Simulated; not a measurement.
# FeSi32 (charge +1): nudged elastic band (part 1 of 4)

FeSi32 (defect cell, 33 atoms in the cell, total charge +1), computed with DFT PBEsol, scalar-relativistic, plane waves, PAW, spin-polarised.

The structure derives from a Materials Project entry. It belongs to a series of runs on one base structure; here: climbing-image band for the jump of Fe by 2.32 A. Figures and captions count atoms from 1; the log counts them from 0 in places.

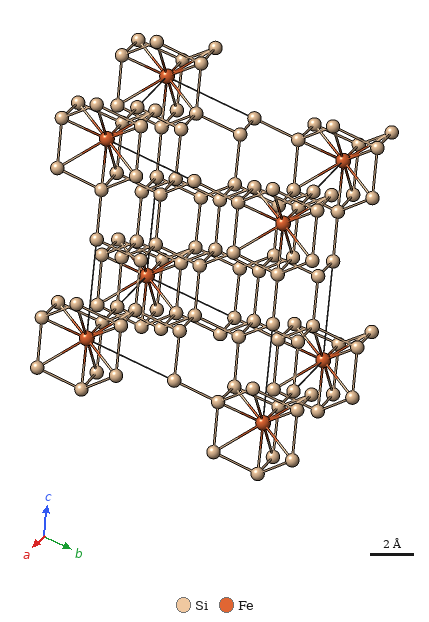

*The structure as given in the input (ball-and-stick view of the cell of the calculation, seen slightly off an axis; bonded neighbours outside the cell are drawn too).*

Near neighbours in the crystal (not all of them lie inside the picture): Si has 4 Si at 2.34 to 2.35 Å; Si has 1 Fe at 2.41 to 2.76 Å and 4 Si at 2.34 to 2.40 Å; Fe has 10 Si at 2.41 to 2.76 Å.

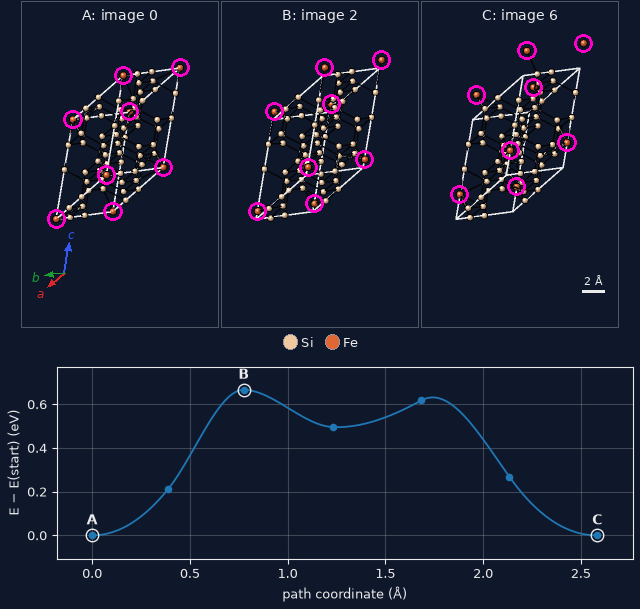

*Images of the last band (counted from 0; ball-and-stick, simulation cell, seen at an oblique angle), with the moving atom and its periodic copies ringed, above the energy along the path; the line is a cubic interpolation that uses the forces.*

The highest image is number 2, 0.667 eV above the start and 0.667 eV above the end (the climbing image); start and end have the same energy. The path is 2.58 Å long, and Fe33 moves most (2.32 Å). The band converged in 17 iterations.

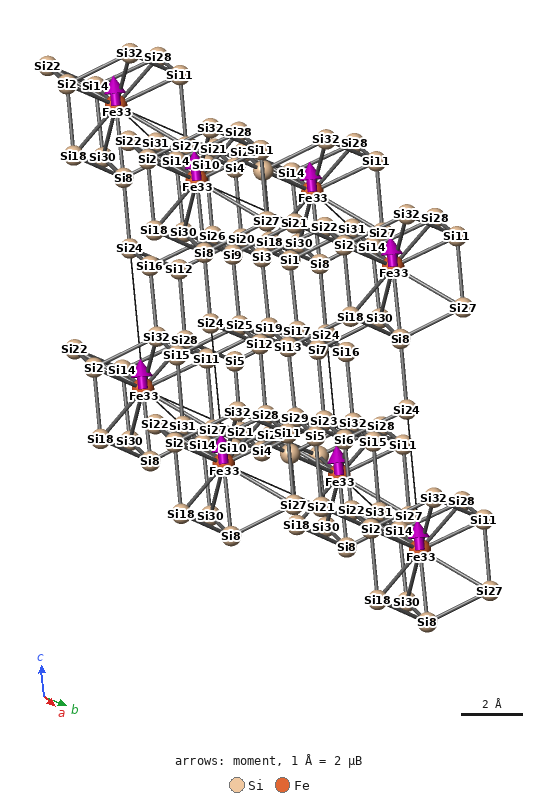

*Magnetic moments of the sites as pink arrows (ball-and-stick view of the cell of the calculation, seen slightly off an axis; bonded neighbours outside the cell are drawn too; atoms are numbered from 1 in the order of the input); small moments hardly show. The run is collinear, so the axis drawn is arbitrary.*

Site moments: Fe33 (2.00 μB). They are counted near the atoms and needn't add up to the moment of the cell.

The input that produced these results follows, with the program's output.

The input
```yaml
crystal:
  lattice:
    - [-5.4338342044, -5.4338342044, 5.4338342044]
    - [5.4338342044, -5.4338342044, -5.4338342044]
    - [5.4338342044, 5.4338342044, 5.4338342044]
  atoms:
    - { symbol: Si, position: [0.2481146785, 0.7480381909, 0.7480504116] }
    - { symbol: Si, position: [0.002202605, 0.7468517664, 7.28335e-05] }
    - { symbol: Si, position: [0.5007347405, 0.5005309107, 0.7509499243] }
    - { symbol: Si, position: [0.2485092659, 0.5014054343, 1.14914e-05] }
    - { symbol: Si, position: [0.0001373459, 0.4995059411, 0.2505387411] }
    - { symbol: Si, position: [0.7497663533, 0.7496362421, 0.2490158378] }
    - { symbol: Si, position: [0.5006777982, 0.7508597698, 0.5004742538] }
    - { symbol: Si, position: [0.0021035711, 4.64577e-05, 0.7469268988] }
    - { symbol: Si, position: [0.7497288336, 0.2490100875, 0.7496101346] }
    - { symbol: Si, position: [0.5000873774, 0.2517925074, -5.2864e-06] }
    - { symbol: Si, position: [0.255207592, 0.2531004597, 0.2531213396] }
    - { symbol: Si, position: [0.0001561134, 0.2504772532, 0.4995411553] }
    - { symbol: Si, position: [0.747217747, 0.4986231365, 0.4986240691] }
    - { symbol: Si, position: [0.7384903615, 8.06296e-05, -7.7064e-06] }
    - { symbol: Si, position: [0.5000982007, -1.93591e-05, 0.2518784716] }
    - { symbol: Si, position: [0.2485263322, 1.93591e-05, 0.5014481723] }
    - { symbol: Si, position: [0.2501838671, 0.7502562791, 0.499896338] }
    - { symbol: Si, position: [-0.0020022758, 0.7479104037, 0.7479447887] }
    - { symbol: Si, position: [0.5013517205, 0.5034168007, 0.5034549037] }
    - { symbol: Si, position: [0.2501789126, 0.4998831405, 0.7502641817] }
    - { symbol: Si, position: [-0.002203025, 0.496454762, 7.56685e-05] }
    - { symbol: Si, position: [0.74968289, 0.752764229, -3.98675e-05] }
    - { symbol: Si, position: [0.4999044976, 0.7496344285, 0.2497601619] }
    - { symbol: Si, position: [-0.0021678375, 3.53915e-05, 0.4965541284] }
    - { symbol: Si, position: [0.7502133275, 0.2503310133, 0.5001563039] }
    - { symbol: Si, position: [0.4999126226, 0.2497733603, 0.7496853045] }
    - { symbol: Si, position: [0.2501799021, 0.2521614926, 5.2864e-06] }
    - { symbol: Si, position: [-0.00310559, 0.2472924918, 0.2473354852] }
    - { symbol: Si, position: [0.7501742592, 0.5001349025, 0.2503120479] }
    - { symbol: Si, position: [0.7495826972, -8.62629e-05, 0.752677487] }
    - { symbol: Si, position: [0.489892385, -0.0001331117, -5.03004e-05] }
    - { symbol: Si, position: [0.2501716952, -2.73135e-05, 0.2521974735] }
    - { symbol: Fe, position: [-0.0051296534, -0.0001558308, 4.98681e-05], spin: 2.43 }
total_charge: 1
basis:
  ecutwfc: 420
  xc_grid: 2
kpoints:
  mp_grid: { grid: [2, 2, 2], shift: [0.5, 0.5, 0.5] }
hamiltonian:
  xc: pbesol
scf:
  occupations: { method: gaussian, width: 0.02 }
output:
  forces: true
magnetization:
  spin_polarized: true
neb:
  images: 5
  f_tol: 0.05
  max_iterations: 70
  order_check: false
  final_atoms:
    - { symbol: Si, position: [0.2497437209, 0.7498161329, 0.750103662] }
    - { symbol: Si, position: [2.73135e-05, 0.7498283048, -0.0021974735] }
    - { symbol: Si, position: [0.4965831993, 0.4986482795, 0.7465450963] }
    - { symbol: Si, position: [0.2503655715, 0.5000955024, 0.0002398381] }
    - { symbol: Si, position: [0.0001331117, 0.510107615, 0.2500503004] }
    - { symbol: Si, position: [0.7478385074, 0.7498200979, 0.2499947136] }
    - { symbol: Si, position: [0.5001168595, 0.7498210874, 0.4997358183] }
    - { symbol: Si, position: [-3.53915e-05, 0.0021678375, 0.7534458716] }
    - { symbol: Si, position: [0.7496689867, 0.2497866725, 0.7498436961] }
    - { symbol: Si, position: [0.4998650975, 0.2498257408, -0.0003120479] }
    - { symbol: Si, position: [0.247235771, 0.25031711, 0.2500398675] }
    - { symbol: Si, position: [8.62629e-05, 0.2504173028, 0.497322513] }
    - { symbol: Si, position: [0.7502266397, 0.5000873774, 0.5003146955] }
    - { symbol: Si, position: [0.7527075082, 0.00310559, 0.0026645148] }
    - { symbol: Si, position: [0.503545238, 0.002203025, 0.2499243315] }
    - { symbol: Si, position: [0.2520895963, 0.0020022758, 0.5020552113] }
    - { symbol: Si, position: [0.2519618091, 0.7518853215, 0.5019495884] }
    - { symbol: Si, position: [-1.93591e-05, 0.7514736678, 0.7485518277] }
    - { symbol: Si, position: [0.4994690893, 0.4992652595, 0.4990500757] }
    - { symbol: Si, position: [0.2491402302, 0.4993222018, 0.7495257462] }
    - { symbol: Si, position: [1.93591e-05, 0.4999017993, -0.0018784716] }
    - { symbol: Si, position: [0.7468995403, 0.744792408, -0.0031213396] }
    - { symbol: Si, position: [0.4985945657, 0.7514907341, 0.2499885086] }
    - { symbol: Si, position: [-4.64577e-05, -0.0021035711, 0.5030731012] }
    - { symbol: Si, position: [0.7509899125, 0.2502711664, 0.5003898654] }
    - { symbol: Si, position: [0.5013768635, 0.252782253, 0.7513759309] }
    - { symbol: Si, position: [0.2503637579, 0.2502336467, 0.0009841622] }
    - { symbol: Si, position: [-8.06296e-05, 0.2615096385, 0.2500077064] }
    - { symbol: Si, position: [0.7482074926, 0.4999126226, 0.2500052864] }
    - { symbol: Si, position: [0.7495227468, -0.0001561134, 0.7504588447] }
    - { symbol: Si, position: [0.5004940589, -0.0001373459, -0.0005387411] }
    - { symbol: Si, position: [0.2531482336, -0.002202605, 0.2499271665] }
    - { symbol: Fe, position: [0.0001558308, 0.0051296534, 0.2499501319] }
```

Run as:
```bash
dft run input.yaml --threads 8 --pin off --max-ram 20480MiB --backend cpu --events-out ev --progress --plain --runs-dir out
```

What the program printed
```
Warning: neb: disabling space-group detection — the band's intermediate images generally break the endpoint symmetry, so no spatial operation reduces the k-mesh or symmetrises the density, except that a semilocal band can use its path's symmetry ahead of convergence; time reversal is kept, so that k and −k are solved as one point where they differ and the mesh holds both, and exact exchange and, on two spinor components, a DFT+U term hold to it where the run has them: on two components no moment then forms, and a state that bears one, which a typed moment (crystal.atoms[].spin; refused beside efield: under a hybrid functional) reaches, can lie lower, under hf by electronvolts; crystal.symmetry.detect: false (a key that needs symmetry detection or time reversal refuses this as the deck is read) with time_reversal: false beside it drops time reversal too
Engine: dft, x86_64-unknown-linux-gnu
Pseudopotentials: kind: paw
Pseudopotential: Si, paw, valence charge 4, recommended cutoff 420 eV (normal), Si.paw
Pseudopotential: Fe, paw, valence charge 16, recommended cutoff 420 eV (normal), Fe.paw
Functional definition: PBEsol
  exchange = pbesol_x
  correlation = pbesol_c
parallel-image band execution: 2 concurrent image workers
NEB image 0
Crystal: 33 atoms, lattice volume = 641.770 Å³
Basis set: ecut = 420 eV, 12527 PW (Γ), exchange–correlation on 128×128×128 points (8 copies of the dense FFT grid, shifted against one another)
Bands: 106, of which v1, the nominal top of the filled ones, is band 72 counted from 1 (71 counted from 0)
Symmetry: 1 space group operations
k-points: 4 of 8 (time reversal used)
Non-local potential: Si, projectors of the file, l = 0: 2, l = 1: 2, l = 2: 2
Non-local potential: Fe, projectors of the file, l = 0: 3, l = 1: 2, l = 2: 3, l = 3: 1
PAW form: soft (Blöchl's): semilocal exchange-correlation on the pseudo side does not see the compensation charge
PAW frozen core: Si, regenerated for the run's functional, and the local potential with it (the file was generated under x = pbe(κ = 0.804, μ = 0.2195149727645171), c = pbe(β = 0.06672455060314922))
PAW frozen core: Fe, regenerated for the run's functional, and the local potential with it (the file was generated under x = pbe(κ = 0.804, μ = 0.2195149727645171), c = pbe(β = 0.06672455060314922))
PAW one-centre angular grid: Si, 110 points (default); XC on 64 Gauss nodes
PAW one-centre angular grid: Fe, 590 points (default); XC on 64 Gauss nodes
Initial density: superposition of atomic densities (chi_scale 0.1, normalization cell)
Starting moments: Σ|m| = 2.43 μB on 1 of 33 sites
Initial wavefunctions: pseudopotential atomic-orbital guess
Functional: x = pbesol(κ = 0.804, μ = 0.12345679012345678), c = pbesol(β = 0.046)
SCF iter   1: F=—  HF=-24351.580995 eV  |F-HF|=—  |Δ(HF+E_count)|=         —  Δρ=8.44e-2 (↑2.98e-2 ↓8.44e-2)  dr2=1.20e2  dr2_m=5.48e0  M=0.574 μB ∫|m|=0.717 μB  β_m=0.30  ethr=3.10e-3  ⟨swp⟩=6.4  Hψ=3787  notcnv=0  defer=127
preconditioner: auto → Resta (q_TF=auto, 2.124 Å⁻¹)  ε∞=5.6  [insulator: Δε(μ)=0.025 eV  Ē_g=7.963 eV  σ=0.020 eV  W_gap=0.56  n_scr=86 (ndim 8)  ℏωp=17.0 eV  f_vac=0.000  D(μ)=36.89/eV (n_scr^D=368)  ε∞_Penn≈5.6]
spin=Collinear: Resta preconditioning applied to the charge; magnetization (m = ρ↑ − ρ↓) channel mixes plain (no charge-response kernel on spin).
SCF iter   2: F=—  HF=-24363.304023 eV  |F-HF|=—  |Δ(HF+E_count)|=    1.17e1  Δρ=1.20e-1 (↑1.20e-1 ↓7.55e-2)  dr2=3.20e2  dr2_m=3.01e0  M=1.412 μB ∫|m|=1.417 μB  β_m=0.30  ethr=3.10e-3  ⟨swp⟩=4.8  Hψ=1758  notcnv=0  defer=209
preconditioner: auto → Kerker (q_TF=auto, 2.124 Å⁻¹)  [metal: Δε(μ)=0.011 eV  Ē_g=7.965 eV  σ=0.020 eV  W_gap=0.29  n_scr=86 (ndim 8)  ℏωp=17.0 eV  f_vac=0.000  D(μ)=50.87/eV (n_scr^D=602)]
spin=Collinear: Kerker preconditioning applied to the charge; magnetization (m = ρ↑ − ρ↓) channel mixes plain (no charge-response kernel on spin).
SCF iter   3: F=—  HF=-24343.873188 eV  |F-HF|=—  |Δ(HF+E_count)|=    1.94e1  Δρ=1.85e-2 (↑1.85e-2 ↓1.80e-2)  dr2=1.25e1  dr2_m=9.64e-2  M=2.167 μB ∫|m|=2.225 μB  β_m=1.00  ethr=3.10e-3  ⟨swp⟩=3.2  Hψ=1652  notcnv=0  defer=218
SCF iter   4: F=—  HF=-24341.930811 eV  |F-HF|=—  |Δ(HF+E_count)|=    1.94e0  Δρ=1.80e-2 (↑1.08e-2 ↓1.80e-2)  dr2=2.39e0  dr2_m=9.84e-1  M=3.000 μB ∫|m|=3.167 μB  β_m=1.00  ethr=3.10e-3  ⟨swp⟩=3.4  Hψ=1626  notcnv=0  defer=229
SCF iter   5: F=—  HF=-24341.651989 eV  |F-HF|=—  |Δ(HF+E_count)|=   2.79e-1  Δρ=6.31e-3 (↑3.73e-3 ↓6.31e-3)  dr2=1.10e0  dr2_m=1.60e-2  M=3.000 μB ∫|m|=3.274 μB  β_m=1.00  ethr=1.67e-3  ⟨swp⟩=2.0  Hψ=1222  notcnv=0  defer=229
SCF iter   6: F=—  HF=-24341.994531 eV  |F-HF|=—  |Δ(HF+E_count)|=   3.43e-1  Δρ=1.84e-2 (↑5.88e-3 ↓1.84e-2)  dr2=4.80e0  dr2_m=2.41e-1  M=3.000 μB ∫|m|=3.197 μB  β_m=0.30  ethr=7.68e-4  ⟨swp⟩=3.5  Hψ=1100  notcnv=0  defer=229
Mixer restart at iter 6: flushing history
spin-set hold released at iteration 6 (site moments contracting): the magnetisation degrees of freedom join the quasi-Newton model from the next iteration; the mixer history was flushed
SCF iter   7: F=—  HF=-24342.252639 eV  |F-HF|=—  |Δ(HF+E_count)|=   2.58e-1  Δρ=1.88e-2 (↑1.28e-2 ↓1.88e-2)  dr2=6.84e0  dr2_m=6.17e-2  M=3.000 μB ∫|m|=3.350 μB  β_m=0.19  ethr=7.68e-4  ⟨swp⟩=3.0  Hψ=1590  notcnv=0  defer=229
SCF iter   8: F=—  HF=-24341.822947 eV  |F-HF|=—  |Δ(HF+E_count)|=   4.30e-1  Δρ=2.60e-3 (↑1.72e-3 ↓2.60e-3)  dr2=5.54e-2  dr2_m=2.10e-3  M=3.000 μB ∫|m|=3.287 μB  β_m=0.34  ethr=7.68e-4  ⟨swp⟩=2.9  Hψ=1437  notcnv=0  defer=229
preconditioner: auto → Resta (q_TF=auto, 2.124 Å⁻¹)  ε∞=5.9  [insulator: Δε(μ)=0.028 eV  Ē_g=7.700 eV  σ=0.020 eV  W_gap=0.68  n_scr=86 (ndim 8)  ℏωp=17.0 eV  f_vac=0.000  D(μ)=24.56/eV (n_scr^D=200)  ε∞_Penn≈5.9]
spin=Collinear: Resta preconditioning applied to the charge; magnetization (m = ρ↑ − ρ↓) channel mixes plain (no charge-response kernel on spin).
SCF iter   9: F=—  HF=-24341.865341 eV  |F-HF|=—  |Δ(HF+E_count)|=   4.24e-2  Δρ=1.16e-3 (↑1.16e-3 ↓9.30e-4)  dr2=6.66e-3  dr2_m=5.23e-3  M=3.000 μB ∫|m|=3.312 μB  β_m=0.58  ethr=3.87e-5  ⟨swp⟩=2.0  Hψ=1402  notcnv=0  defer=229
SCF iter  10: F=—  HF=-24341.900283 eV  |F-HF|=—  |Δ(HF+E_count)|=   3.49e-2  Δρ=2.32e-3 (↑5.34e-4 ↓2.32e-3)  dr2=2.04e-2  dr2_m=1.17e-2  M=3.000 μB ∫|m|=3.351 μB  β_m=0.66  ethr=4.66e-6  ⟨swp⟩=2.5  Hψ=1242  notcnv=0  defer=229
SCF iter  11: F=—  HF=-24341.903555 eV  |F-HF|=—  |Δ(HF+E_count)|=   3.27e-3  Δρ=1.06e-3 (↑4.07e-4 ↓1.06e-3)  dr2=2.38e-3  dr2_m=2.84e-3  M=3.000 μB ∫|m|=3.368 μB  β_m=0.81  ethr=4.66e-6  ⟨swp⟩=2.0  Hψ=1224  notcnv=0  defer=229
SCF iter  12: F=—  HF=-24341.903805 eV  |F-HF|=—  |Δ(HF+E_count)|=   2.50e-4  Δρ=3.36e-4 (↑2.82e-4 ↓3.36e-4)  dr2=5.66e-4  dr2_m=3.68e-4  M=3.000 μB ∫|m|=3.372 μB  β_m=0.90  ethr=1.67e-6  ⟨swp⟩=2.0  Hψ=972  notcnv=0  defer=229
SCF iter  13: F=—  HF=-24341.903942 eV  |F-HF|=—  |Δ(HF+E_count)|=   1.38e-4  Δρ=1.67e-4 (↑1.02e-4 ↓1.67e-4)  dr2=5.33e-5  dr2_m=8.36e-5  M=3.000 μB ∫|m|=3.375 μB  β_m=0.95  ethr=3.96e-7  ⟨swp⟩=2.0  Hψ=999  notcnv=0  defer=229
SCF iter  14: F=—  HF=-24341.904170 eV  |F-HF|=—  |Δ(HF+E_count)|=   2.27e-4  Δρ=6.28e-5 (↑1.07e-5 ↓6.28e-5)  dr2=3.10e-5  dr2_m=4.51e-6  M=3.000 μB ∫|m|=3.377 μB  β_m=0.98  ethr=3.73e-8  ⟨swp⟩=2.0  Hψ=1341  notcnv=0  defer=229
SCF iter  15: F=—  HF=-24341.904170 eV  |F-HF|=—  |Δ(HF+E_count)|=   1.51e-7  Δρ=1.12e-5 (↑1.12e-5 ↓5.72e-6)  dr2=2.47e-6  dr2_m=7.36e-8  M=3.000 μB ∫|m|=3.378 μB  β_m=0.91  ethr=2.17e-8  ⟨swp⟩=2.0  Hψ=923  notcnv=0  defer=229
SCF iter  16: F=—  HF=-24341.904170 eV  |F-HF|=—  |Δ(HF+E_count)|=   2.72e-8  Δρ=8.84e-6 (↑3.51e-6 ↓8.84e-6)  dr2=1.20e-6  dr2_m=4.50e-8  M=3.000 μB ∫|m|=3.377 μB  β_m=0.89  ethr=1.73e-9  ⟨swp⟩=2.0  Hψ=843  notcnv=0  defer=229
SCF iter  17: F=—  HF=-24341.904170 eV  |F-HF|=—  |Δ(HF+E_count)|=   5.81e-8  Δρ=3.44e-6 (↑1.17e-6 ↓3.44e-6)  dr2=1.80e-7  dr2_m=7.92e-9  M=3.000 μB ∫|m|=3.377 μB  β_m=0.95  ethr=8.38e-10  ⟨swp⟩=1.9  Hψ=638  notcnv=0  defer=229
SCF iter  18: F=-24341.904170 eV  HF=-24341.904170 eV  |F-HF|=9.72e-9  |Δ(HF+E_count)|=   1.21e-8  Δρ=8.04e-7 (↑3.90e-7 ↓8.04e-7)  dr2=1.01e-8  dr2_m=3.21e-10  M=3.000 μB ∫|m|=3.377 μB  ethr=6.99e-11  ⟨swp⟩=3.0  Hψ=1895  notcnv=0
SCF 1 converged in 18 iterations: F = -24341.904170 eV  dr2 = 1.01e-8
  greatest PAW one-centre occupation: 1.003 electrons in one spin orbital (limit 2), on the Fe atom at site 32 (counted from 0), in its partial waves of l = 1
NSCF: frozen V_eff on 4 k-points
NEB image 6
```

Cost: the PBEsol path search behind this (33 atoms in its input) took 16 min of wall time on 8 threads of Intel Xeon Platinum 8259CL (Skylake/Cascade Lake), with a peak memory of 4.2 GiB. The host was shared with other jobs. The program was a development build.
